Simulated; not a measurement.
# WO₃: an internal coordinate against the cell, part 3 of 3

A grid of calculations on WO3 (P4/nmm, No. 129; 8 atoms in the cell), to see where the energy is lowest and how it rises around there.

DFT PBEsol, scalar-relativistic, plane waves, PAW. Earlier steps stand in the parts before.

## 7. The run at (−0.15 Å, 0.708)

The input, input.yaml:

```yaml
crystal:
  lattice:
    - [5.393750133, 0.0, 0.0]
    - [0.0, 5.393750133, 0.0]
    - [0.0, 0.0, 3.8198538442]
  atoms:
    - { symbol: W, position: [0.5, 0.0, 0.8971366338] }
    - { symbol: W, position: [0.0, 0.5, 0.1028633662] }
    - { symbol: O, position: [0.25, 0.75, 0.0] }
    - { symbol: O, position: [0.75, 0.75, 0.0] }
    - { symbol: O, position: [0.75, 0.25, 0.0] }
    - { symbol: O, position: [0.25, 0.25, 0.0] }
    - { symbol: O, position: [0.5, 0.0, 0.4895444443] }
    - { symbol: O, position: [0.0, 0.5, 0.5104555557] }
basis:
  ecutwfc: 520.0
kpoints:
  mp_grid: { grid: [6, 6, 8] }
hamiltonian:
  xc: pbesol
  pseudopotentials: { kind: paw, paw: { folder: soft_1 } }
scf:
  occupations: { method: gaussian, width: 0.05 }
output:
  forces: true
  stress: true
  eigenvalues: true
```

Launch:

```sh
> dft run input.yaml --threads 2 --pin off --max-ram 4096MiB --backend cpu --events-out ev --progress --plain --runs-dir out
```

Output, shortened:

```text
Warning: <dir> the record states the generating functional pbe (its physics header spells it `PBE`), which answers neither for hamiltonian.xc's functional nor for the pbesol family's — results may be inconsistent (PPs are generated against a specific XC)
[...]
Warning: RAYON_NUM_THREADS=2 ignored (pool sized by the plan → 2); use --threads N
[...]
Pseudopotentials: kind: paw
Pseudopotential: W, paw, valence charge 14, recommended cutoff 420 eV (normal), <dir>
Pseudopotential: O, paw, valence charge 6, recommended cutoff 420 eV (normal), <dir>
Functional definition: PBEsol
[...]
  atom   2  W      0.00000000     0.00000000   -13.98448101
  atom   3  O      0.00000000     0.00000000     0.00000000
  atom   4  O      0.00000000    -0.00000000     0.00000000
  atom   5  O      0.00000000    -0.00000000    -0.00000000
  atom   6  O      0.00000000    -0.00000000     0.00000000
  atom   7  O      0.00000000     0.00000000   -11.84917878
  atom   8  O      0.00000000     0.00000000    11.84917878
[...]
--- Stress (GPa, compression-positive) ---
      -12.343673       0.000000       0.000000
        0.000000     -12.343673       0.000000
        0.000000       0.000000      63.169254
  P = ⅓ Tr σ = 12.8273 GPa (128.273 kbar)
--- Band table (eV; the first three rows and the last of 50) ---
[...]
```

It took 21 s on 2 threads of Arm Neoverse N1, shared host; peak memory 0.52 GiB.

On the map this point reads 301 meV/atom.

## 8. The run at (−0.15 Å, 0.644)

input.yaml, as its differences from that of step 7:

```diff
@@ -2,5 +2,5 @@
   lattice:
-    - [5.393750133, 0.0, 0.0]
-    - [0.0, 5.393750133, 0.0]
-    - [0.0, 0.0, 3.8198538442]
+    - [5.567336976, 0.0, 0.0]
+    - [0.0, 5.567336976, 0.0]
+    - [0.0, 0.0, 3.5853650126]
   atoms:
```

Launch:

```sh
> dft run input.yaml --threads 2 --pin off --max-ram 4096MiB --backend cpu --events-out ev --progress --plain --runs-dir out
```

Output, shortened:

```text
[...]
SCF converged after 10 iterations
Free energy (F): -23875.185544 eV
[...]
E sigma→0 (E₀):  -23875.185543 eV
Entropy (-TS):   -0.000001 eV (-0.000 meV/atom)
Fermi energy:    6.567436 eV
[...]
--- Forces (eV/Å), atoms counted from 1 ---
  atom   1  W     -0.00000000     0.00000000    26.45676178
  atom   2  W      0.00000000     0.00000000   -26.45676178
  atom   3  O     -0.00000000    -0.00000000    -0.00000000
[...]
  atom   5  O     -0.00000000    -0.00000000    -0.00000000
  atom   6  O      0.00000000    -0.00000000    -0.00000000
  atom   7  O     -0.00000000     0.00000000   -23.81135536
  atom   8  O      0.00000000     0.00000000    23.81135536
[...]
--- Stress (GPa, compression-positive) ---
      -23.871258      -0.000000       0.000000
       -0.000000     -23.871258       0.000000
        0.000000       0.000000     128.852731
  P = ⅓ Tr σ = 27.0367 GPa (270.367 kbar)
--- Band table (eV; the first three rows and the last of 50) ---
[...]
```

Run time: 21 s. Hardware: 2 threads of Arm Neoverse N1, shared host; peak memory 0.52 GiB.

That is 918 meV/atom from the zero.

## 9. Point (−0.05 Å, 0.772)

input.yaml, as its differences from that of step 8:

```diff
@@ -2,8 +2,8 @@
   lattice:
-    - [5.567336976, 0.0, 0.0]
-    - [0.0, 5.567336976, 0.0]
-    - [0.0, 0.0, 3.5853650126]
+    - [5.240195055, 0.0, 0.0]
+    - [0.0, 5.240195055, 0.0]
+    - [0.0, 0.0, 4.047002641]
   atoms:
-    - { symbol: W, position: [0.5, 0.0, 0.8971366338] }
-    - { symbol: W, position: [0.0, 0.5, 0.1028633662] }
+    - { symbol: W, position: [0.5, 0.0, 0.9225541233] }
+    - { symbol: W, position: [0.0, 0.5, 0.0774458767] }
     - { symbol: O, position: [0.25, 0.75, 0.0] }
```

Launch:

```sh
> dft run input.yaml --threads 2 --pin off --max-ram 4096MiB --backend cpu --events-out ev --progress --plain --runs-dir out
```

Output, shortened:

```text
Warning: <dir> the record states the generating functional pbe (its physics header spells it `PBE`), which answers neither for hamiltonian.xc's functional nor for the pbesol family's — results may be inconsistent (PPs are generated against a specific XC)
[...]
Warning: RAYON_NUM_THREADS=2 ignored (pool sized by the plan → 2); use --threads N
[...]
[... 4 set-up lines as earlier in the session ...]
[...]
  atom   2  W      0.00000000     0.00000000     0.51312828
  atom   3  O      0.00000000     0.00000000     0.00000000
  atom   4  O      0.00000000    -0.00000000     0.00000000
  atom   5  O      0.00000000     0.00000000     0.00000000
  atom   6  O      0.00000000    -0.00000000     0.00000000
  atom   7  O      0.00000000     0.00000000     0.40393474
  atom   8  O      0.00000000     0.00000000    -0.40393474
[...]
--- Stress (GPa, compression-positive) ---
        5.491998       0.000000       0.000000
        0.000000       5.491998       0.000000
        0.000000       0.000000      -4.524634
  P = ⅓ Tr σ = 2.1531 GPa (21.531 kbar)
--- Band table (eV; the first three rows and the last of 50) ---
[...]
```

Wall time 19 s (2 threads of Arm Neoverse N1, shared host); peak memory 0.51 GiB.

On the map this point reads 10 meV/atom.

## 10. The run at (0.05 Å, 0.708)

input.yaml, as its differences from that of step 9:

```diff
@@ -2,8 +2,8 @@
   lattice:
-    - [5.240195055, 0.0, 0.0]
-    - [0.0, 5.240195055, 0.0]
-    - [0.0, 0.0, 4.047002641]
+    - [5.393750133, 0.0, 0.0]
+    - [0.0, 5.393750133, 0.0]
+    - [0.0, 0.0, 3.8198538442]
   atoms:
-    - { symbol: W, position: [0.5, 0.0, 0.9225541233] }
-    - { symbol: W, position: [0.0, 0.5, 0.0774458767] }
+    - { symbol: W, position: [0.5, 0.0, 0.9479716127] }
+    - { symbol: W, position: [0.0, 0.5, 0.0520283873] }
     - { symbol: O, position: [0.25, 0.75, 0.0] }
```

Launch:

```sh
> dft run input.yaml --threads 2 --pin off --max-ram 4096MiB --backend cpu --events-out ev --progress --plain --runs-dir out
```

Output, shortened:

```text
[...]
SCF converged after 9 iterations
Free energy (F): -23882.411791 eV
[...]
E sigma→0 (E₀):  -23882.411791 eV
Fermi energy:    6.202653 eV
[...]
--- Forces (eV/Å), atoms counted from 1 ---
  atom   1  W      0.00000000     0.00000000     0.60450217
  atom   2  W      0.00000000     0.00000000    -0.60450217
  atom   3  O      0.00000000     0.00000000    -0.00000000
[...]
  atom   5  O      0.00000000     0.00000000     0.00000000
  atom   6  O      0.00000000    -0.00000000    -0.00000000
  atom   7  O      0.00000000     0.00000000    -0.45402784
  atom   8  O      0.00000000     0.00000000     0.45402784
[...]
--- Stress (GPa, compression-positive) ---
       -6.225360       0.000000       0.000000
        0.000000      -6.225360       0.000000
        0.000000       0.000000       8.708611
  P = ⅓ Tr σ = -1.2474 GPa (-12.474 kbar)
--- Band table (eV; the first three rows and the last of 50) ---
[...]
```

Run time: 22 s. Hardware: 2 threads of Arm Neoverse N1, shared host; peak memory 0.53 GiB.

Energy on the map's scale: 14 meV/atom.

## 11. The run at (0.10 Å, 0.708)

input.yaml, as its differences from that of step 10:

```diff
@@ -6,4 +6,4 @@
   atoms:
-    - { symbol: W, position: [0.5, 0.0, 0.9479716127] }
-    - { symbol: W, position: [0.0, 0.5, 0.0520283873] }
+    - { symbol: W, position: [0.5, 0.0, 0.9606803575] }
+    - { symbol: W, position: [0.0, 0.5, 0.0393196425] }
     - { symbol: O, position: [0.25, 0.75, 0.0] }
```

Launch:

```sh
> dft run input.yaml --threads 2 --pin off --max-ram 4096MiB --backend cpu --events-out ev --progress --plain --runs-dir out
```

Output, shortened:

```text
[...]
SCF converged after 9 iterations
Free energy (F): -23882.416348 eV
[...]
E sigma→0 (E₀):  -23882.416348 eV
Fermi energy:    6.142805 eV
[...]
--- Forces (eV/Å), atoms counted from 1 ---
  atom   1  W      0.00000000     0.00000000    -0.37768870
  atom   2  W      0.00000000     0.00000000     0.37768870
  atom   3  O      0.00000000     0.00000000     0.00000000
[...]
  atom   5  O     -0.00000000     0.00000000     0.00000000
  atom   6  O      0.00000000    -0.00000000     0.00000000
  atom   7  O      0.00000000     0.00000000     0.41924822
  atom   8  O      0.00000000     0.00000000    -0.41924822
[...]
--- Stress (GPa, compression-positive) ---
       -4.884210       0.000000       0.000000
        0.000000      -4.884210       0.000000
        0.000000       0.000000       2.251377
  P = ⅓ Tr σ = -2.5057 GPa (-25.057 kbar)
--- Band table (eV; the first three rows and the last of 50) ---
[...]
```

Wall time 22 s (2 threads of Arm Neoverse N1, shared host); peak memory 0.53 GiB.

That is 14 meV/atom from the zero.

## 12. Grid point (−0.05 Å, 0.804)

input.yaml, as its differences from that of step 11:

```diff
@@ -2,8 +2,8 @@
   lattice:
-    - [5.393750133, 0.0, 0.0]
-    - [0.0, 5.393750133, 0.0]
-    - [0.0, 0.0, 3.8198538442]
+    - [5.1695425058, 0.0, 0.0]
+    - [0.0, 5.1695425058, 0.0]
+    - [0.0, 0.0, 4.1583799917]
   atoms:
-    - { symbol: W, position: [0.5, 0.0, 0.9606803575] }
-    - { symbol: W, position: [0.0, 0.5, 0.0393196425] }
+    - { symbol: W, position: [0.5, 0.0, 0.9225541233] }
+    - { symbol: W, position: [0.0, 0.5, 0.0774458767] }
     - { symbol: O, position: [0.25, 0.75, 0.0] }
```

Launch:

```sh
> dft run input.yaml --threads 2 --pin off --max-ram 4096MiB --backend cpu --events-out ev --progress --plain --runs-dir out
```

Output, shortened:

```text
[...]
SCF converged after 10 iterations
Free energy (F): -23882.074966 eV
[...]
E sigma→0 (E₀):  -23882.074966 eV
Fermi energy:    6.138189 eV
[...]
--- Forces (eV/Å), atoms counted from 1 ---
  atom   1  W      0.00000000     0.00000000    -2.75874276
  atom   2  W      0.00000000     0.00000000     2.75874276
  atom   3  O      0.00000000    -0.00000000     0.00000000
[...]
  atom   5  O      0.00000000    -0.00000000     0.00000000
  atom   6  O      0.00000000     0.00000000     0.00000000
  atom   7  O      0.00000000     0.00000000     2.01084765
  atom   8  O      0.00000000     0.00000000    -2.01084765
[...]
--- Stress (GPa, compression-positive) ---
       13.506691       0.000000       0.000000
        0.000000      13.506691       0.000000
        0.000000       0.000000     -16.009402
  P = ⅓ Tr σ = 3.6680 GPa (36.680 kbar)
--- Band table (eV; the first three rows and the last of 50) ---
[...]
```

It took 18 s on 2 threads of Arm Neoverse N1, shared host; peak memory 0.52 GiB.

On the map this point reads 57 meV/atom.

## 13. The run at (−0.15 Å, 0.804)

input.yaml, as its differences from that of step 12:

```diff
@@ -6,4 +6,4 @@
   atoms:
-    - { symbol: W, position: [0.5, 0.0, 0.9225541233] }
-    - { symbol: W, position: [0.0, 0.5, 0.0774458767] }
+    - { symbol: W, position: [0.5, 0.0, 0.8971366338] }
+    - { symbol: W, position: [0.0, 0.5, 0.1028633662] }
     - { symbol: O, position: [0.25, 0.75, 0.0] }
```

Launch:

```sh
> dft run input.yaml --threads 2 --pin off --max-ram 4096MiB --backend cpu --events-out ev --progress --plain --runs-dir out
```

Output, shortened:

```text
Warning: <dir> the record states the generating functional pbe (its physics header spells it `PBE`), which answers neither for hamiltonian.xc's functional nor for the pbesol family's — results may be inconsistent (PPs are generated against a specific XC)
[...]
Warning: RAYON_NUM_THREADS=2 ignored (pool sized by the plan → 2); use --threads N
[...]
[... 4 set-up lines as earlier in the session ...]
[...]
  atom   2  W      0.00000000     0.00000000    -2.07152523
  atom   3  O      0.00000000     0.00000000     0.00000000
  atom   4  O      0.00000000     0.00000000     0.00000000
  atom   5  O      0.00000000    -0.00000000    -0.00000000
  atom   6  O      0.00000000     0.00000000    -0.00000000
  atom   7  O      0.00000000     0.00000000    -1.42788197
  atom   8  O      0.00000000     0.00000000     1.42788197
[...]
--- Stress (GPa, compression-positive) ---
        6.527977       0.000000       0.000000
        0.000000       6.527977       0.000000
        0.000000       0.000000       6.518631
  P = ⅓ Tr σ = 6.5249 GPa (65.249 kbar)
--- Band table (eV; the first three rows and the last of 50) ---
[...]
```

Run time: 21 s. Hardware: 2 threads of Arm Neoverse N1, shared host; peak memory 0.52 GiB.

On the map this point reads 39 meV/atom.

## 14. The run at (−0.10 Å, 0.772)

input.yaml, as its differences from that of step 13:

```diff
@@ -2,8 +2,8 @@
   lattice:
-    - [5.1695425058, 0.0, 0.0]
-    - [0.0, 5.1695425058, 0.0]
-    - [0.0, 0.0, 4.1583799917]
+    - [5.240195055, 0.0, 0.0]
+    - [0.0, 5.240195055, 0.0]
+    - [0.0, 0.0, 4.047002641]
   atoms:
-    - { symbol: W, position: [0.5, 0.0, 0.8971366338] }
-    - { symbol: W, position: [0.0, 0.5, 0.1028633662] }
+    - { symbol: W, position: [0.5, 0.0, 0.9098453785] }
+    - { symbol: W, position: [0.0, 0.5, 0.0901546215] }
     - { symbol: O, position: [0.25, 0.75, 0.0] }
```

Launch:

```sh
> dft run input.yaml --threads 2 --pin off --max-ram 4096MiB --backend cpu --events-out ev --progress --plain --runs-dir out
```

Output, shortened:

```text
Warning: <dir> the record states the generating functional pbe (its physics header spells it `PBE`), which answers neither for hamiltonian.xc's functional nor for the pbesol family's — results may be inconsistent (PPs are generated against a specific XC)
[...]
Warning: RAYON_NUM_THREADS=2 ignored (pool sized by the plan → 2); use --threads N
[...]
[... 4 set-up lines as earlier in the session ...]
[...]
  atom   2  W      0.00000000     0.00000000    -1.93741854
  atom   3  O      0.00000000     0.00000000     0.00000000
  atom   4  O      0.00000000     0.00000000     0.00000000
  atom   5  O      0.00000000     0.00000000    -0.00000000
  atom   6  O      0.00000000     0.00000000    -0.00000000
  atom   7  O      0.00000000     0.00000000    -1.44925157
  atom   8  O      0.00000000     0.00000000     1.44925157
[...]
--- Stress (GPa, compression-positive) ---
        2.721576       0.000000       0.000000
        0.000000       2.721576       0.000000
        0.000000       0.000000       6.999554
  P = ⅓ Tr σ = 4.1476 GPa (41.476 kbar)
--- Band table (eV; the first three rows and the last of 50) ---
[...]
```

It took 19 s on 2 threads of Arm Neoverse N1, shared host; peak memory 0.52 GiB.

That is 18 meV/atom from the zero.

## 15. Changed: scf.algorithm direct_min, mixing.algorithm msr1, mixing.beta 0.5, mixing.ndim 2, dr2_threshold 1.0e-08

input.yaml, as its differences from that of step 14:

```diff
@@ -23,5 +23,8 @@
   occupations: { method: gaussian, width: 0.05 }
+  algorithm: direct_min
+  mixing: { algorithm: msr1, beta: 0.5, ndim: 2 }
+  convergence: { dr2_threshold: 1.0e-08 }
 output:
   forces: true
+  eigenvalues: true
   stress: true
-  eigenvalues: true
```

Launch:

```sh
> dft run input.yaml --threads 2 --pin off --max-ram 4096MiB --backend cpu --events-out ev --progress --plain --runs-dir out
```

Output, shortened:

```text
Warning: <dir> the record states the generating functional pbe (its physics header spells it `PBE`), which answers neither for hamiltonian.xc's functional nor for the pbesol family's — results may be inconsistent (PPs are generated against a specific XC)
[...]
Warning: output.stress: scf.convergence.dr2_threshold = 1e-8 eV is looser than the 8e-10 eV advised for a printed stress (1e-10 eV for each atom of the cell: 8). What an SCF threshold leaves in a stress goes as its square root, and in the free energy as the threshold itself, and one [...]
Warning: RAYON_NUM_THREADS=2 ignored (pool sized by the plan → 2); use --threads N
[...]
[... 1 set-up line as earlier in the session ...]
[...]
Fermi energy:    6.316847 eV
[...]
--- Forces (eV/Å), atoms counted from 1 ---
  atom   1  W      0.00000000     0.00000000     1.93742235
  atom   2  W      0.00000000     0.00000000    -1.93742235
  atom   3  O      0.00000000     0.00000000    -0.00000000
  atom   4  O     -0.00000000     0.00000000     0.00000000
  atom   5  O      0.00000000    -0.00000000    -0.00000000
  atom   6  O      0.00000000     0.00000000     0.00000000
  atom   7  O      0.00000000     0.00000000    -1.44925458
  atom   8  O      0.00000000     0.00000000     1.44925458
[...]
--- Stress (GPa, compression-positive) ---
        2.721502       0.000000       0.000000
        0.000000       2.721502       0.000000
        0.000000       0.000000       6.999545
  P = ⅓ Tr σ = 4.1475 GPa (41.475 kbar)
--- Band table (eV; the first three rows and the last of 50) ---
[...]
```

It took 90 s on 2 threads of Arm Neoverse N1, shared host; peak memory 0.87 GiB.

| run | ending | energy change | pressure (GPa) | gap (eV) | force (eV/Å) | cycles | time |
| --- | --- | --- | --- | --- | --- | --- | --- |
| step 14 | converged | 0 | 4.1 | 0.52 | 1.94 | 9 | 19 s |
| variant | converged | 0.0 meV/atom | 4.1 | 0.52 | 1.94 | 9 | 90 s |

Energy and cycle count are those of the reference, so the change (solver, mixing and convergence setting) left the result and the number of cycles as they were. Cost: 90 s against 19 s.

## 16. Energy over the grid

49 points were computed. Energies in meV/atom, from the relaxed crystal:

| c/a of the conventional cell at fixed volume ↓, shift of W1 along [0 0 1], its symmetry partners moved alike (measured in the relaxed cell) (Å) → | −0.15 | −0.10 | −0.05 | 0.00 | 0.05 | 0.10 | 0.15 |
| --- | --- | --- | --- | --- | --- | --- | --- |
| 0.837 | 60 | 88 | 143 | 213 | 287 | 356 | 410 |
| 0.804 | 39 | 32 | 57 | 101 | 155 | 208 | 250 |
| 0.772 | 64 | 18 | 10 | 27 | 59 | 95 | 127 |
| 0.740 | 146 | 57 | 12 | 0 | 9 | 27 | 47 |
| 0.708 | 301 | 162 | 77 | 32 | 14 | 14 | 21 |
| 0.676 | 549 | 355 | 223 | 140 | 93 | 71 | 63 |
| 0.644 | 918 | 659 | 474 | 348 | 267 | 219 | 195 |

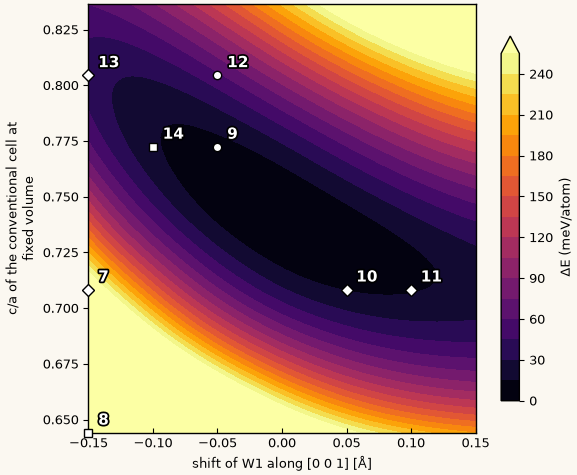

The map; numbers mark the steps of this session that print a point's run. The picture shows filled contours, one colour for all values above the top of the scale. Between grid points the surface is interpolated.

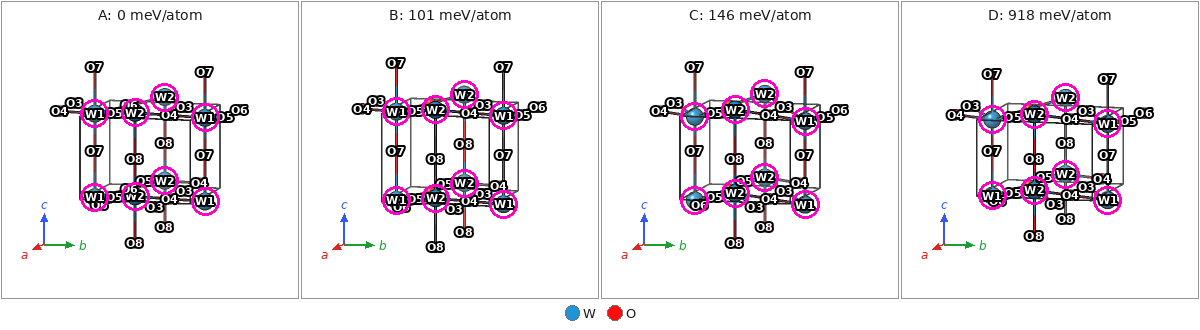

Structures on the grid, at one scale: A at (0.00 Å, 0.740); B at (0.00 Å, 0.804); C at (−0.15 Å, 0.740); D at (−0.15 Å, 0.644). Rings mark the moved atoms.

The pressure (GPa) at each point:

```tsv
c/a of the conventional cell at fixed volume ↓, shift of W1 along [0 0 1], its symmetry partners moved alike (measured in the relaxed cell) (Å) →	−0.15	−0.10	−0.05	0.00	0.05	0.10	0.15
0.837	7.1	6.4	6.3	6.9	7.7	8.6	9.5
0.804	6.5	4.7	3.7	3.3	3.4	3.8	4.3
0.772	7.1	4.1	2.2	0.9	0.3	0.1	0.2
0.740	9.1	5.0	2.1	0.0	−1.3	−2.1	−2.3
0.708	12.8	7.6	3.7	0.8	−1.2	−2.5	−3.1
0.676	18.6	12.3	7.4	3.6	0.9	−0.8	−1.8
0.644	27.0	19.6	13.7	9.1	5.7	3.4	2.1
```

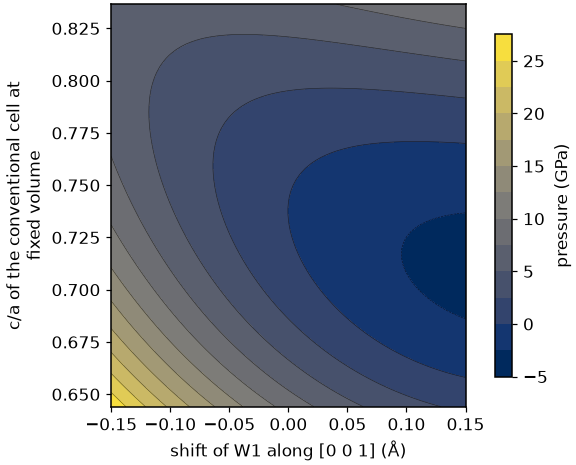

The pressure over the grid. In the figure: filled contours. Between grid points the surface is interpolated.

## 17. Outcome

The summary covers parts 1 to 3.

```
                                                                                                                                  quantity                                                                         value
                                                                                                                              relaxed cell     a = 5.315 Å, b = 5.315 Å, c = 3.934 Å, α = 90.00°, β = 90.00°, γ = 90.00°
                                                                                                                      space group (0.01 Å)                                                              P4/nmm (No. 129)
                                                                                                                                    volume                                                                 13.89 Å³/atom
                                                                                                                              lowest point                                                   (0.00 Å, 0.740), 0 meV/atom
                                                                                                                    highest computed point                               (−0.15 Å, 0.644), 918 meV/atom above the lowest
                                                                                                                            pressure (GPa)  −3.1 at (0.15 Å, 0.708) to 27.0 at (−0.15 Å, 0.644); 0.0 at the lowest point
                                                                                                                       time for all points                                              17 min on 2 threads, shared host
step 15, run with scf.algorithm direct_min, mixing.algorithm msr1, mixing.beta 0.5, mixing.ndim 2, dr2_threshold 1.0e-08 (against step 14)                                                                  0.0 meV/atom
```

In words: Relaxation left the volume within 0.5 % of the start. The lowest computed point is at (0.00 Å, 0.740), which is the relaxed crystal itself. The grid shows no other well, apart from its symmetry copies. The highest computed point, (−0.15 Å, 0.644), lies 918 meV/atom above the lowest. Round the minimum the valley is strongly tilted: raising the first coordinate shifts the best value of the second coordinate downwards (coupling k₁₂/√(k₁₁k₂₂) about 0.8). A rigid map gives upper bounds: relaxing the other coordinates can only lower a point. These runs have no spin-orbit coupling; with W it would split and shift bands. Where forces pass 15 eV/Å atoms stand far too close, the PAW spheres overlap strongly and those numbers are rough.
